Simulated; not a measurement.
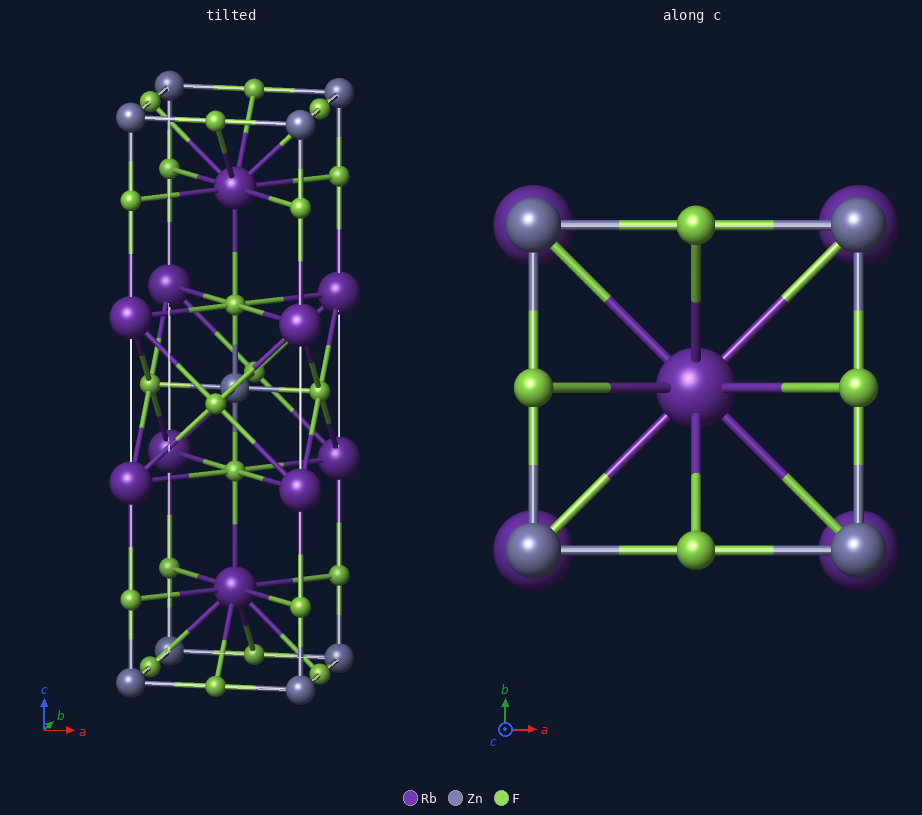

Ball-and-stick representation of a periodic structure, projected slightly off an axis and along the c axis. Thin lines show the conventional unit cell, with boundary atoms drawn in all their periodic places.

Rb₂ZnF₄, K₂NiF₄ type, space group I4/mmm (No. 139), a = 4.132 Å, b = 4.132 Å, c = 13.671 Å, α = 90.00°, β = 90.00°, γ = 90.00°. It derives from a structure listed in the Materials Project. Earlier steps of the study, as a rule a relaxation of our own, may have changed the cell and positions, so they can lie some per cent off the listed ones. The program was used for an electronic-structure calculation on it.

This one geometry was computed with an electronic-structure code (DFT, plane waves, PAW) at five levels of theory: HSE06, PBE0, PBE, PBE with spin-orbit coupling and r2SCAN. It was relaxed beforehand with r2SCAN.

Which level gives the highest pressure at this volume, and what does that say about its equilibrium volume?

Answer. Highest: PBE (3.3 GPa) and PBE with spin-orbit coupling (3.3 GPa), which points to the largest equilibrium volume. Lowest, with the smallest volume: r2SCAN (0.0 GPa). Levels within 0.5 GPa of each other can't be told apart.

How does the band gap change with the level of theory?

Answer. PBE with spin-orbit coupling: a gap of 4.45 eV, indirect; PBE: a gap of 4.45 eV, indirect; r2SCAN: a gap of 5.16 eV, indirect; HSE06: a gap of 6.79 eV, indirect; PBE0: a gap of 7.55 eV, indirect.

Collect the results in a table.

Answer.
| level | cutoff (eV) | k-mesh of the run's cell | gap (eV) | pressure (GPa) |
| --- | --- | --- | --- | --- |
| HSE06 | 420 | 6×6×6 | 6.79 | 1.4 |
| PBE0 | 420 | 6×6×6 | 7.55 | 1.3 |
| PBE | 420 | 8×8×8 | 4.45 | 3.3 |
| PBE with spin-orbit coupling | 420 | 8×8×8 | 4.45 | 3.3 |
| r2SCAN | 500 | 8×8×8 | 5.16 | 0.0 |

Gaps are taken on the k-mesh, the band path or extra points of each run.

Cost: 5 timed runs behind this (inputs of 7 atoms) needed 2.8 s to 3.2 min of wall time each (median 18 s), on 4 threads of Intel Xeon 6975P-C (Granite Rapids). Among them: PBE band structure, 2.8 s; r2SCAN single point, 4.7 s; HSE06 single point, 3 min; PBE0 single point, 3.2 min. Launch command: `dft run input.yaml --threads 4 --pin off --max-ram 5529MiB --backend cpu --events-out ev --progress --plain --runs-dir out`. This isn't a like-for-like benchmark. The hosts were shared, and the program was a development build.
